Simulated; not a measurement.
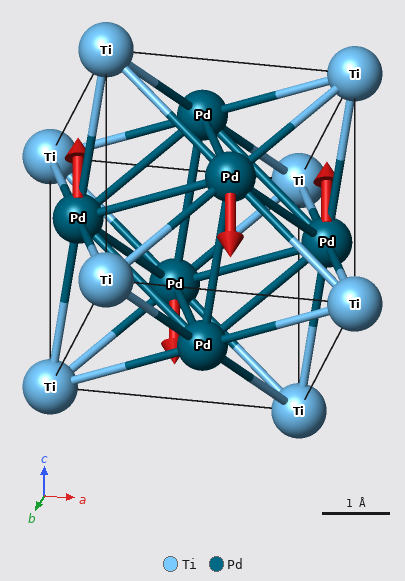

One vibrational mode of crystalline TiPd3 at the zone centre. Displacements are drawn as red arrows; their common scale and sign are arbitrary. The picture is a ball-and-stick view of the cell of the calculation, seen from a free direction.

Method: DFT LDA, scalar-relativistic, plane waves, PAW. Settings: plane-wave cutoff 420 eV; k-point mesh 12 × 12 × 12; occupations fermi dirac; smearing width 0.15 eV; no spin polarisation.

The frequencies depend somewhat on the k-mesh and the smearing.

**Give the symmetry, activity and frequency of this mode.**

This is the T₂u mode (triply degenerate; one member of the set is drawn) at 18.0 meV, the lowest optical level, silent by symmetry (neither infrared- nor Raman-active). The Ti atoms stay at rest; atoms of one kind move against one another, with no net shift of their sublattice.

Time and hardware: a run of the LDA phonon calculation behind this took 7.2 min on one thread of Arm Neoverse V2, with a peak memory of 2 GiB. The host was shared, and the program was a development build.
